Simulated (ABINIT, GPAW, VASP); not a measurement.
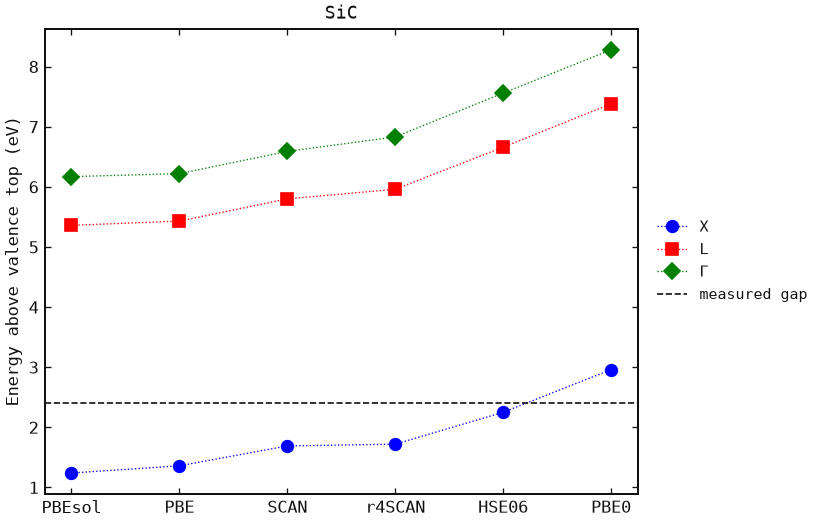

Lowest conduction level at each named k point, counted from the valence-band top at Γ, by several methods on one cell of zincblende SiC, space group F-43m (No. 216), 2 atoms in the primitive cell; cubic a = 4.358 Å. All runs are without spin-orbit coupling and carry no moments. The dashed line is the measured gap, 2.40 eV (doi:10.1038/s41598-020-64415-4).

How far does each method lie from the measured gap?

The misses are −1.16 eV for PBEsol, −1.04 eV for PBE, −0.71 eV for SCAN, −0.68 eV for r4SCAN, −0.15 eV for HSE06 and +0.56 eV for PBE0. HSE06 is closest on these settings. The measured value also holds zero-point and thermal shifts, which these runs lack.

How do the methods rank at X?

From low to high: PBEsol 1.24, PBE 1.36, SCAN 1.69, r4SCAN 1.72, HSE06 2.25, PBE0 2.96 eV. Too close to rank are SCAN against r4SCAN (different programs, potentials and cutoffs).

Do the methods agree on which of these conduction levels is lowest?

Yes: all put it at X.

| method | program | X (eV) | L (eV) | Γ (eV) |
| --- | --- | --- | --- | --- |
| PBEsol | ABINIT | 1.24 | 5.36 | 6.17 |
| PBE | ABINIT | 1.36 | 5.43 | 6.22 |
| SCAN | ABINIT | 1.69 | 5.80 | 6.59 |
| r4SCAN | GPAW | 1.72 | 5.96 | 6.83 |
| HSE06 | VASP | 2.25 | 6.66 | 7.56 |
| PBE0 | VASP | 2.96 | 7.38 | 8.28 |

Settings. PBEsol: PseudoDojo NC SR PBEsol v0.4.1 standard, 10×10×10 k mesh, 1116 eV cutoff, Fermi-Dirac smearing of 0.05 eV (ABINIT). PBE: PseudoDojo NC SR PBE v0.5 stringent, 10×10×10 k mesh, 1116 eV cutoff, Fermi-Dirac smearing of 0.05 eV (ABINIT). SCAN: SG15 NC PBE v1.2, 10×10×10 k mesh, 1333 eV cutoff, Fermi-Dirac smearing of 0.05 eV (ABINIT 10.8.3 (patched build)). r4SCAN: GPAW PAW data sets (gpaw-data 1.2.1), 10×10×10 k mesh, 800 eV cutoff, Fermi-Dirac smearing of 0.05 eV (GPAW 26.7.0). HSE06: VASP PAW PBE potentials, release 64 (Si, C), 8×8×8 k mesh, 520 eV cutoff, Gaussian smearing of 0.02 eV (VASP). PBE0: VASP PAW PBE potentials, release 64 (Si, C), 8×8×8 k mesh, 520 eV cutoff, Gaussian smearing of 0.02 eV (VASP 6.6.1).

These are six of the 48 methods that were run on this cell. Runs that lie over 0.07 eV from the median of the programs for their method weren't drawn. The runs come from different programs and meshes, which adds differences of its own. LDA, GGA and most meta-GGA functionals understate gaps. r4SCAN, HSE06 and PBE0: the PAW data sets were made with another functional. HSE06 and PBE0: the k mesh is thin for exact exchange. SCAN: the potentials were made for another functional.

Wall times with 2 atoms in the input, where recorded: r4SCAN band structure in GPAW, 86 s on one thread. Each time covers all that its run computed. The hosts were shared with other jobs, which can slow a run.
